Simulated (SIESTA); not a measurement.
**A series of single points on SiC**

System: SiC (F-43m, 2 atoms in the cell).
Method: Kohn-Sham DFT of a periodic cell, PBE, SG15 1.2, converted to PSML, no spin polarisation (SIESTA 5.4.2).

The 7 runs differ only in the geometry, by an even scaling of the cell at fixed fractional positions. The structure derives from an entry of the Crystallography Open Database.

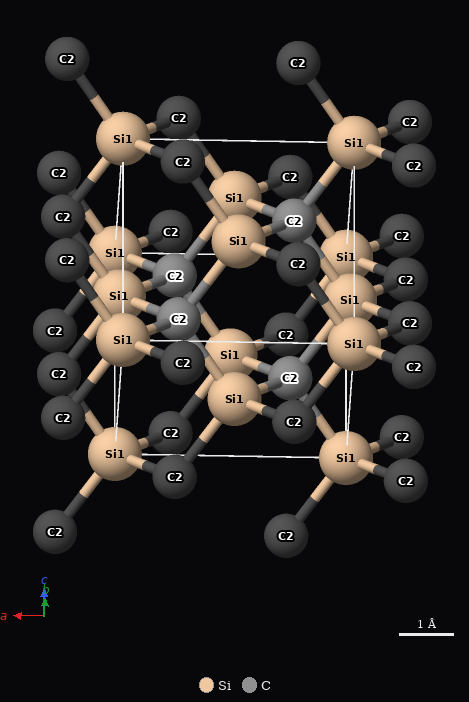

Figure 1. The structure of run 4 (ball-and-stick view of the cell 4 times as large as that of the calculation, set on its symmetry axes, seen at an oblique angle; neighbours outside the cell are drawn fainter; atoms are numbered from 1 in the order of the input). An atom can appear more than once, as a periodic image.

**Input of run 4**
```
SystemName                      SiC
SystemLabel                     SiC
NumberOfSpecies                 2
NumberOfAtoms                   2
%block ChemicalSpeciesLabel
  1  14 Si
  2   6 C
%endblock ChemicalSpeciesLabel

LatticeConstant                 1.0 Ang
%block LatticeVectors
     0.0000000000     2.1790000000     2.1790000000
     2.1790000000     0.0000000000     2.1790000000
     2.1790000000     2.1790000000     0.0000000000
%endblock LatticeVectors
AtomicCoordinatesFormat         Fractional
%block AtomicCoordinatesAndAtomicSpecies
     0.0000000000     0.0000000000     0.0000000000  1  Si
     0.7500000000     0.7500000000     0.7500000000  2  C
%endblock AtomicCoordinatesAndAtomicSpecies

%block kgrid.MonkhorstPack
   10   0   0  0.0
    0  10   0  0.0
    0   0  10  0.0
%endblock kgrid.MonkhorstPack
XC.Functional                   GGA
XC.Authors                      PBE
PAO.BasisSize                   DZP
PAO.EnergyShift                 0.003 Ry
Mesh.Cutoff                     500 Ry
OccupationFunction              FD
ElectronicTemperature           0.05 eV
MaxSCFIterations                120
SCF.MustConverge                false
SCF.Mixer.Method                Pulay
SCF.Mixer.Weight                0.25
SCF.Mixer.History               8
SCF.DM.Tolerance                5.0e-05
SCF.H.Tolerance                 1.0e-03 eV
WriteForces                     true
Charge.Mulliken                 end
```

Command:
```bash
siesta < SiC.fdf > SiC.out 2>&1
```

Run 5 differs from it as follows:
```diff
-     0.0000000000     2.1790000000     2.1790000000
-     2.1790000000     0.0000000000     2.1790000000
-     2.1790000000     2.1790000000     0.0000000000
+     0.0000000000     2.1934308841     2.1934308841
+     2.1934308841     0.0000000000     2.1934308841
+     2.1934308841     2.1934308841     0.0000000000
```

**Results, with one run withheld**

```tsv
run	volume per atom (Å³)	free energy per atom, from the lowest run given (meV)	pressure (GPa)	gap on the mesh (eV)
1	9.725	61.77	22.99	1.32
2	9.932	36.01	17.01	1.34
3	10.139	17.56	11.63	1.36
4	10.346	5.80	6.64	1.37
5	10.553	?	?	?
6	10.760	0.00	−1.84	1.40
7	10.967	4.80	−5.55	1.41
```

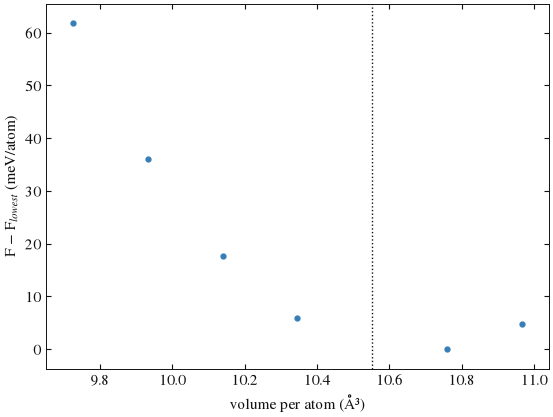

Figure 2. Free energy per atom of the runs given; the dotted line marks run 5.

Estimate the energy of run 5 from the others.

A cubic polynomial in V^(−2/3) (the Birch–Murnaghan form), fitted to the 6 runs given, misses them by at most 0.02 meV per atom. With x = V^(−2/3) − 0.21129 Å⁻², it reads F = 8.0653 + 3560.6 x + 3.6562e+05 x² − 54806 x³ (meV per atom). At run 5 it gives 0.15 meV per atom, and the run itself gives 0.18. The slope of the fit gives a pressure −dF/dV of 2.19 GPa there, and the run prints 2.17 GPa. The fit has its minimum at 10.662 Å³ per atom, where V d²F/dV² gives 209 GPa: the bulk modulus at this level, since symmetry fixes the shape and the positions. The gap on the mesh goes, without turning, from 1.32 eV in run 1 to 1.41 eV in run 7; run 5 has 1.39 eV. These are gaps of this functional on this mesh, which can miss the band edges; they aren't the measured gap.

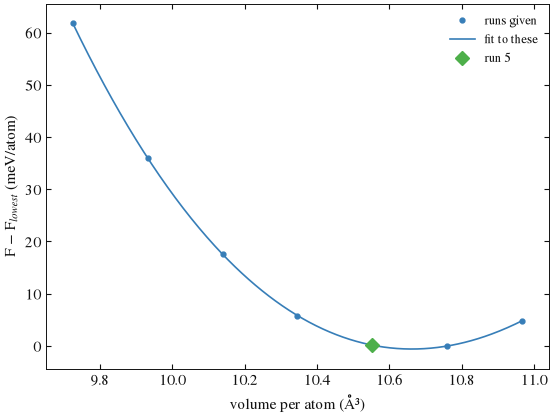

Figure 3. The fit and the withheld run.

**Some lines of the output (run 5)**
```
[...]
outcell: Cell volume (Ang**3)        :     21.1058
stepf: Fermi-Dirac step function
siesta: Etot    =      -260.606318
siesta: FreeEng =      -260.606318
        iscf     Eharris(eV)        E_KS(eV)     FreeEng(eV)     dDmax    Ef(eV) dHmax(eV)
siesta: E_KS(eV) =             -262.4919
siesta: E_KS - E_eggbox =      -262.4919
siesta: Etot    =      -262.491870
siesta: FreeEng =      -262.491870
siesta:         Fermi =      -6.224596
siesta: Cell volume =         21.105802 Ang**3
    Orbital volume contribution        =           1.633344 eV
```

Notes: Points of doubt noted for this run: mulliken charges of long orbitals. With a small basis of atomic orbitals these values can differ much from converged plane-wave results.

Cost: 7 timed runs behind this (PBE single point; inputs of 2 atoms) took 38 to 41 s of wall time each (median 40 s), on one thread of AMD EPYC 9R45 (Zen 5). The hosts were shared with other jobs.
